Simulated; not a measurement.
## Geometry relaxation of Ti8H2O17 (part 3 of 3)

The same run, continued: Ti8H2O17 (slab, 27 atoms in the cell); DFT PBE+D3(BJ), scalar-relativistic, plane waves, PAW, no spin polarisation; cutoff 420 eV, 2×3×1 k-mesh, Gaussian smearing of 0.05 eV. The structure derives from an entry of the Crystallography Open Database. The input holds or restrains some coordinates. It belongs to a series of runs on one base structure; here: 1 H2O a cell, tilted, over a hollow Ti-O-O site.

**Trajectory as extended XYZ, continued**
```
27
Lattice="7.5747 0.0000 0.0000 -1.8937 5.1467 0.0000 0.0000 0.0000 25.2244" Properties=species:S:1:pos:R:3:forces:R:3 step=6 energy=-29709.61352
O     0.0000    3.2456    8.0000    0.0002  -1.5317   1.1106
O     3.7874    3.2456    8.0000    0.0050  -1.6017   1.0657
Ti    0.0000    1.3935    8.7329    0.0107   4.0140   2.0333
Ti    3.7874    1.3935    8.7329    0.0007   4.0802   2.0482
O     1.8937    1.0207    8.8804   -0.0153   0.1988  -1.0979
O     5.6811    1.0207    8.8804    0.0164   0.2178  -1.0987
O     1.8937    4.6881    9.4658   -0.0121   0.3115   0.0898
O     5.6811    4.6881    9.4658    0.0701   0.3357   0.0260
Ti    0.0000    4.3153    9.6133   -0.0202  -2.1415  -1.9314
Ti    3.7874    4.3153    9.6133   -0.0067  -2.2728  -2.5085
O     0.0000    2.4632   10.3462    0.0357  -0.6680   0.1720
O     3.7874    2.4632   10.3462    0.0795  -0.7593   0.1360
O     0.0044    4.6774   11.5753   -0.0291  -0.0335  -0.0234
O     3.8234    4.6541   11.5241    0.0543   0.0296   0.0303
Ti    0.0372    2.7855   12.3940    0.0422   0.1335  -0.0768
Ti    3.8179    2.7663   12.4062   -0.0237  -0.0249  -0.0858
O     1.9224    2.3914   12.4001    0.0539  -0.0085  -0.0664
O     5.7207    2.4175   12.4347   -0.0315  -0.0231   0.0492
O     3.8486    0.9432   13.1967    0.0117   0.0576   0.0400
O     0.0253    0.9604   13.2490   -0.0565  -0.0416  -0.0349
Ti    1.9315    0.4393   13.1492    0.0091  -0.0591   0.1493
Ti    5.7260    0.4269   13.0409    0.0331  -0.0133   0.0019
O     0.1206    3.9236   13.9229    0.0251   0.0545  -0.0370
O     3.7987    3.9481   13.8801   -0.0034   0.0139   0.0168
O     1.9501    1.8651   15.1234    0.2395   0.5574   1.1446
H     1.6651    2.7642   14.8252   -0.0475  -0.3767   0.0267
H     2.4479    2.0471   15.9678   -0.4419  -0.4482  -1.1797
27
Lattice="7.5747 0.0000 0.0000 -1.8937 5.1467 0.0000 0.0000 0.0000 25.2244" Properties=species:S:1:pos:R:3:forces:R:3 step=8 energy=-29709.76878
O     0.0000    3.2456    8.0000   -0.0020  -1.5680   1.1105
O     3.7874    3.2456    8.0000    0.0037  -1.5909   1.0625
Ti    0.0000    1.3935    8.7329    0.0044   3.9506   1.9582
Ti    3.7874    1.3935    8.7329    0.0016   4.1090   2.0872
O     1.8937    1.0207    8.8804   -0.0516   0.1947  -1.0943
O     5.6811    1.0207    8.8804    0.0523   0.2290  -1.0979
O     1.8937    4.6881    9.4658   -0.0336   0.3088   0.0781
O     5.6811    4.6881    9.4658    0.0620   0.3501   0.0215
Ti    0.0000    4.3153    9.6133   -0.0065  -2.0085  -1.8526
Ti    3.7874    4.3153    9.6133   -0.0071  -2.3114  -2.4277
O     0.0000    2.4632   10.3462    0.0013  -0.7363   0.1055
O     3.7874    2.4632   10.3462    0.0651  -0.7777   0.0973
O    -0.0024    4.6622   11.5760   -0.0300  -0.0092   0.0228
O     3.8105    4.6503   11.5285    0.0002   0.0188   0.0527
Ti    0.0245    2.7821   12.3611   -0.0060   0.0247  -0.0310
Ti    3.7939    2.7591   12.4153    0.0071  -0.0079  -0.1447
O     1.9081    2.3735   12.3908    0.0238  -0.0228  -0.0698
O     5.7030    2.4100   12.4420   -0.0049  -0.0313   0.0395
O     3.8263    0.9462   13.2287    0.0138   0.0443   0.0820
O     0.0009    0.9356   13.2246    0.0094   0.0101  -0.0242
Ti    1.9134    0.4204   13.1799   -0.0107  -0.1770  -0.0730
Ti    5.7081    0.4188   13.0487    0.0577   0.0060  -0.0677
O     0.1302    3.8955   13.9228   -0.0033   0.0121  -0.0112
O     3.7673    3.9363   13.8893   -0.0146  -0.0193   0.0208
O     1.7802    1.6570   15.0846    0.4362   0.3550   0.8959
H     1.4267    2.5382   14.8088   -0.0625  -0.1086   0.0961
H     2.4833    1.8581   15.7530   -0.5061  -0.2431  -0.8381
27
Lattice="7.5747 0.0000 0.0000 -1.8937 5.1467 0.0000 0.0000 0.0000 25.2244" Properties=species:S:1:pos:R:3:forces:R:3 step=10 energy=-29709.87682
O     0.0000    3.2456    8.0000   -0.0027  -1.5719   1.1142
O     3.7874    3.2456    8.0000    0.0008  -1.5910   1.0721
Ti    0.0000    1.3935    8.7329    0.0023   3.9530   1.9610
Ti    3.7874    1.3935    8.7329   -0.0006   4.0926   2.0715
O     1.8937    1.0207    8.8804   -0.0440   0.1949  -1.0869
O     5.6811    1.0207    8.8804    0.0443   0.2240  -1.0919
O     1.8937    4.6881    9.4658   -0.0428   0.3180   0.0774
O     5.6811    4.6881    9.4658    0.0369   0.3537   0.0314
Ti    0.0000    4.3153    9.6133   -0.0055  -2.0294  -1.8360
Ti    3.7874    4.3153    9.6133    0.0020  -2.2948  -2.4038
O     0.0000    2.4632   10.3462   -0.0351  -0.8173   0.0091
O     3.7874    2.4632   10.3462    0.0659  -0.8349   0.0232
O    -0.0125    4.6378   11.5761    0.0077   0.0099   0.0769
O     3.7953    4.6358   11.5316   -0.0168   0.0427   0.1129
Ti    0.0152    2.7496   12.3598   -0.0253  -0.0353  -0.0524
Ti    3.7759    2.7320   12.4076    0.0250  -0.1052  -0.0874
O     1.8981    2.3305   12.3662   -0.0011   0.0418  -0.0205
O     5.6894    2.3668   12.4369    0.0008  -0.0129   0.0034
O     3.8067    0.9357   13.2788    0.0518  -0.0376   0.0063
O    -0.0088    0.9125   13.2401   -0.0962  -0.0517  -0.0191
Ti    1.8951    0.3805   13.1849   -0.0274   0.1812   0.1347
Ti    5.6922    0.3883   13.0617    0.0266   0.1047  -0.0378
O     0.0948    3.8597   13.9223    0.0221  -0.0903  -0.0075
O     3.7538    3.8953   13.8873   -0.0211   0.0332   0.0321
O     1.7521    1.6406   15.1419    0.2836  -0.0156   0.1427
H     1.2088    2.4376   14.9287    0.1491  -0.0528   0.0464
H     2.6191    1.9799   15.4527   -0.3997  -0.0076  -0.2722
27
Lattice="7.5747 0.0000 0.0000 -1.8937 5.1467 0.0000 0.0000 0.0000 25.2244" Properties=species:S:1:pos:R:3:forces:R:3 step=12 energy=-29709.90919
O     0.0000    3.2456    8.0000   -0.0029  -1.5508   1.1237
O     3.7874    3.2456    8.0000   -0.0006  -1.5867   1.0763
Ti    0.0000    1.3935    8.7329    0.0018   3.9562   1.9731
Ti    3.7874    1.3935    8.7329   -0.0016   4.0813   2.0710
O     1.8937    1.0207    8.8804   -0.0426   0.1922  -1.0859
O     5.6811    1.0207    8.8804    0.0427   0.2217  -1.0923
O     1.8937    4.6881    9.4658   -0.0559   0.3208   0.0720
O     5.6811    4.6881    9.4658    0.0367   0.3517   0.0427
Ti    0.0000    4.3153    9.6133    0.0014  -2.0232  -1.6876
Ti    3.7874    4.3153    9.6133   -0.0005  -2.2754  -2.3109
O     0.0000    2.4632   10.3462   -0.0510  -0.8064  -0.0644
O     3.7874    2.4632   10.3462    0.0677  -0.8407  -0.0304
O    -0.0132    4.6393   11.5912   -0.0126  -0.0771  -0.1693
O     3.7858    4.6339   11.5372    0.0139  -0.0200  -0.0957
Ti    0.0088    2.7392   12.3568    0.0505   0.0759   0.0344
Ti    3.7711    2.7200   12.4002   -0.0332   0.0019  -0.0432
O     1.8935    2.3225   12.3560    0.0099  -0.0281   0.0035
O     5.6838    2.3565   12.4282    0.0076  -0.0082   0.0011
O     3.8066    0.9255   13.2816   -0.0277   0.0487  -0.0033
O    -0.0194    0.9004   13.2479    0.0308  -0.0008   0.0272
Ti    1.8887    0.3726   13.2039    0.0167  -0.0100   0.1067
Ti    5.6862    0.3856   13.0637   -0.0025  -0.0306   0.0564
O     0.0928    3.8351   13.9230   -0.0346   0.0516  -0.0293
O     3.7414    3.8848   13.8860   -0.0109  -0.0533   0.0149
O     1.8246    1.6483   15.1114   -0.0302  -0.0201  -0.0149
H     1.1744    2.3689   14.9291    0.1252  -0.0315   0.0630
H     2.6820    2.1101   15.1918   -0.0986   0.0620  -0.0377
27
Lattice="7.5747 0.0000 0.0000 -1.8937 5.1467 0.0000 0.0000 0.0000 25.2244" Properties=species:S:1:pos:R:3:forces:R:3 step=15 energy=-29709.92017
O     0.0000    3.2456    8.0000   -0.0012  -1.5564   1.1076
O     3.7874    3.2456    8.0000    0.0011  -1.6047   1.0868
Ti    0.0000    1.3935    8.7329    0.0094   3.9937   2.0126
Ti    3.7874    1.3935    8.7329   -0.0105   4.0258   2.0073
O     1.8937    1.0207    8.8804   -0.0030   0.2063  -1.0890
O     5.6811    1.0207    8.8804    0.0036   0.2133  -1.0881
O     1.8937    4.6881    9.4658   -0.0207   0.3331   0.0804
O     5.6811    4.6881    9.4658    0.0160   0.3485   0.0211
Ti    0.0000    4.3153    9.6133   -0.0245  -2.0674  -1.6601
Ti    3.7874    4.3153    9.6133    0.0203  -2.1955  -2.3350
O     0.0000    2.4632   10.3462   -0.0553  -0.8356  -0.0931
O     3.7874    2.4632   10.3462    0.0613  -0.8640  -0.0465
O    -0.0175    4.6323   11.5880   -0.0022  -0.0171  -0.0092
O     3.8000    4.6290   11.5353    0.0215   0.0102   0.0164
Ti    0.0085    2.7431   12.3653   -0.0068   0.0268  -0.0337
Ti    3.7721    2.7063   12.3803    0.0095  -0.0231   0.0095
O     1.8906    2.3147   12.3503   -0.0079  -0.0032   0.0006
O     5.6855    2.3409   12.4269    0.0090   0.0047  -0.0027
O     3.8060    0.9175   13.2677    0.0056   0.0113  -0.0067
O    -0.0184    0.8996   13.2756   -0.0221  -0.0246   0.0073
Ti    1.8883    0.3746   13.2085   -0.0109  -0.0142   0.0155
Ti    5.6894    0.3695   13.0723    0.0048   0.0072  -0.0074
O     0.0728    3.8389   13.9236   -0.0085   0.0255  -0.0018
O     3.7265    3.8619   13.8833   -0.0071  -0.0058   0.0046
O     1.8764    1.6655   15.1077    0.0104   0.0893  -0.0151
H     1.1240    2.2931   15.0152    0.0786  -0.0532   0.0059
H     2.6598    2.2546   15.0542   -0.0684  -0.0337   0.0091
27
Lattice="7.5747 0.0000 0.0000 -1.8937 5.1467 0.0000 0.0000 0.0000 25.2244" Properties=species:S:1:pos:R:3:forces:R:3 step=17 energy=-29709.92086
O     0.0000    3.2456    8.0000   -0.0012  -1.5582   1.1071
O     3.7874    3.2456    8.0000    0.0019  -1.6031   1.0875
Ti    0.0000    1.3935    8.7329    0.0091   3.9873   2.0072
Ti    3.7874    1.3935    8.7329   -0.0108   4.0297   2.0102
O     1.8937    1.0207    8.8804   -0.0032   0.2058  -1.0891
O     5.6811    1.0207    8.8804    0.0039   0.2136  -1.0877
O     1.8937    4.6881    9.4658   -0.0184   0.3317   0.0869
O     5.6811    4.6881    9.4658    0.0172   0.3499   0.0126
Ti    0.0000    4.3153    9.6133   -0.0291  -2.0582  -1.6673
Ti    3.7874    4.3153    9.6133    0.0236  -2.1977  -2.3189
O     0.0000    2.4632   10.3462   -0.0576  -0.8351  -0.0973
O     3.7874    2.4632   10.3462    0.0579  -0.8632  -0.0507
O    -0.0208    4.6328   11.5868    0.0041  -0.0171  -0.0101
O     3.8057    4.6290   11.5365    0.0125   0.0087   0.0058
Ti    0.0066    2.7454   12.3626    0.0084   0.0182  -0.0006
Ti    3.7722    2.7052   12.3809   -0.0073  -0.0136  -0.0035
O     1.8891    2.3152   12.3493   -0.0146   0.0030  -0.0007
O     5.6854    2.3410   12.4264    0.0064   0.0019  -0.0003
O     3.8055    0.9169   13.2630    0.0117   0.0041  -0.0035
O    -0.0203    0.8997   13.2787   -0.0004  -0.0098   0.0135
Ti    1.8865    0.3761   13.2080   -0.0132  -0.0022   0.0200
Ti    5.6892    0.3690   13.0735    0.0118  -0.0057  -0.0137
O     0.0691    3.8421   13.9221   -0.0007   0.0121  -0.0005
O     3.7221    3.8602   13.8845   -0.0002   0.0024  -0.0010
O     1.8912    1.6716   15.1071   -0.0301  -0.0163  -0.0039
H     1.1321    2.2884   15.0212    0.0014  -0.0019   0.0041
H     2.6643    2.2706   15.0468    0.0168   0.0134  -0.0061
```

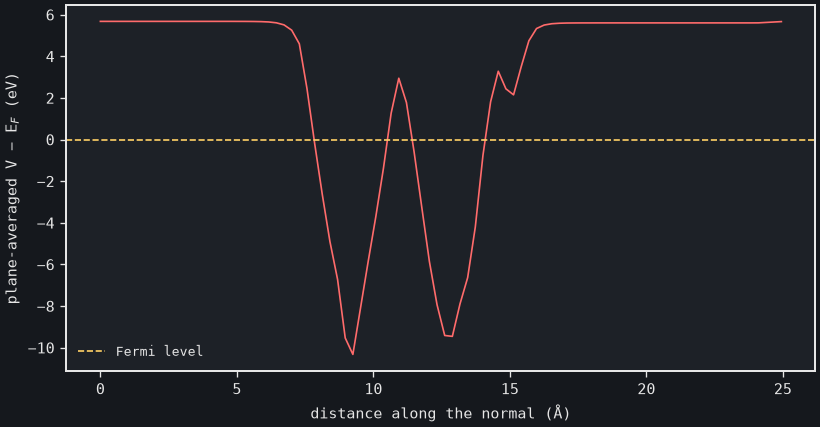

Plane average of the electrostatic potential energy of an electron across the cell, from the Fermi level. The vacuum level lies 5.61 eV above the Fermi level on the upper side and 5.68 eV on the lower.

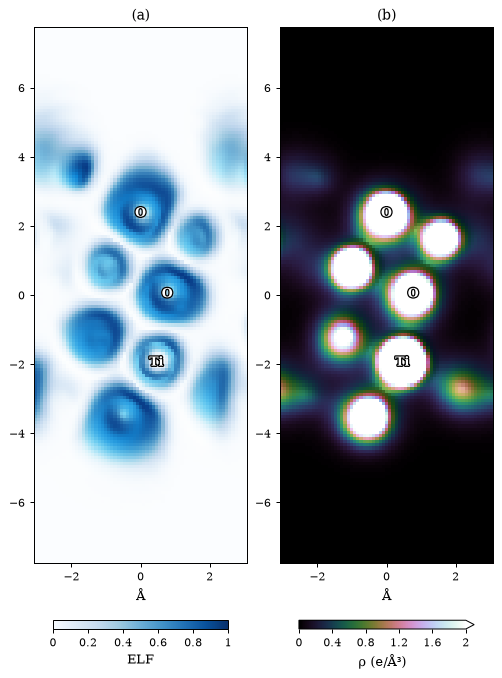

(a) electron localisation function; (b) valence charge density (pseudo) on the (100) plane of the calculation cell, a cut from vacuum to vacuum. The section cuts through Ti and O sites. Ti–O (2.00 Å): ρ at the midpoint is about 0.61 e/Å³; the ELF is about 0.20 at the midpoint. The density dies away to nearly zero in the vacuum. The strong features right at Ti lie inside the PAW spheres (semicore, d or f shells) and say nothing about bonding. In a PAW calculation such maps are meaningful between the atoms, not at the nuclei.

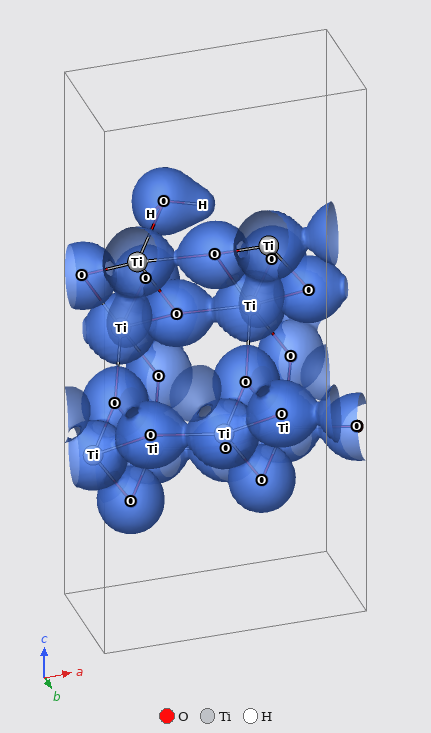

Isosurface of the valence electron density at 0.6 e/Å³ (blue), seen at an oblique angle. Sticks mark near contacts. At this value the density is joined into sheets; it holds about 80 % of the electrons treated as valence (semicore included). It is pinched off along the Ti–Ti (2.89 Å) contacts. On the grid the lowest density along these lines, outside the cores, is 2.1 e/Å³ (O–H, 0.98 Å), 1.1 e/Å³ (Ti–O, 1.77 Å), 0.29 e/Å³ (Ti–Ti, 2.89 Å) and 1 e/Å³ (Ti–O, 1.83 Å).

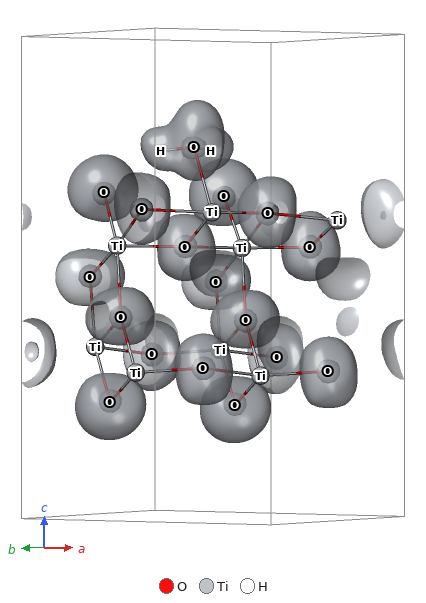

Isosurface of the electron localisation function at 0.65 (grey), seen at an oblique angle. Only the valence region is drawn (cores and ρ < 0.01 e/Å³ removed). Sticks mark near contacts. Values along some short contacts: O–H (0.98 Å): the ELF climbs to about 1 towards the hydrogen, as it does in any bond to H; a covalent bond by its length. Ti–O (1.77 Å): the ELF is about 0.30 at the midpoint.

**Key numbers**

```tsv
quantity	value
outcome	converged under the restraints of the input
electrons treated	200
free energy	−29709.9209 eV
vacuum level above the Fermi level, top face	5.61 eV
vacuum level above the Fermi level, bottom face	5.68 eV
Fermi energy	−1.523 eV
gap on the k-point mesh	2.09 eV
final volume	983.36 Å³
vacuum level above the Fermi level (upper face)	5.61 eV
largest force (length of the vector) at the end, held atoms and coordinates included	4.503 eV/Å
wall time	3.6 min (CPU time 26 min)
peak memory	2.3 GiB
```

Warnings of the run: the exchange-correlation potential is rough where the density is thin.

Hardware used: 8 threads of Intel Xeon Platinum 8259CL (Skylake/Cascade Lake). The host was shared with other jobs. The program was a development build.
